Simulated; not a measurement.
System: FeCo$_{3}$.

```
Fe Co
1.0
     3.53570    0.00000    0.00000
     0.00000    3.53570    0.00000
     0.00000    0.00000    3.53570
Fe Co
1 3
Direct
  0.00000 0.00000 0.00000
  0.50000 0.50000 0.00000
  0.50000 0.00000 0.50000
  0.00000 0.50000 0.50000
```

Space group Pm-3m; a cell that goes back to a database of computed crystals (as listed there, or changed since), not necessarily the ambient phase; computed pressure about −25 GPa in this cell; computed without spin polarisation.

All numbers below come from an electronic-structure code, DFT r2SCAN, scalar-relativistic, plane waves, PAW.

Question: What can the converged valence pseudo-density and electron localisation function tell about the bonding?

Answer: Fe–Co (2.50 Å): ρ at the midpoint is about 0.34 e/Å³; the ELF is about 0.30 at the midpoint: no localised pair shows between them.

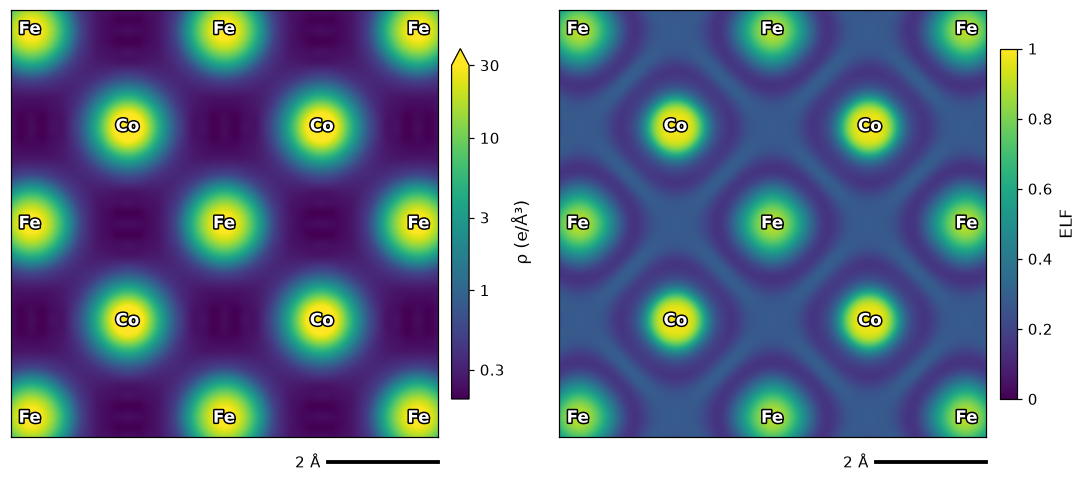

Computed valence pseudo-density and electron localisation function on the (001) plane of the conventional cell, in this order. 

In a PAW calculation such maps are meaningful between the atoms, not at the nuclei.

Cost: the r2SCAN single point behind this (4 atoms in its input) took 28 s on one thread of Intel Xeon Platinum 8259CL (Skylake/Cascade Lake), with a peak memory of 0.57 GiB. The host was shared with other jobs. The program was a development build.
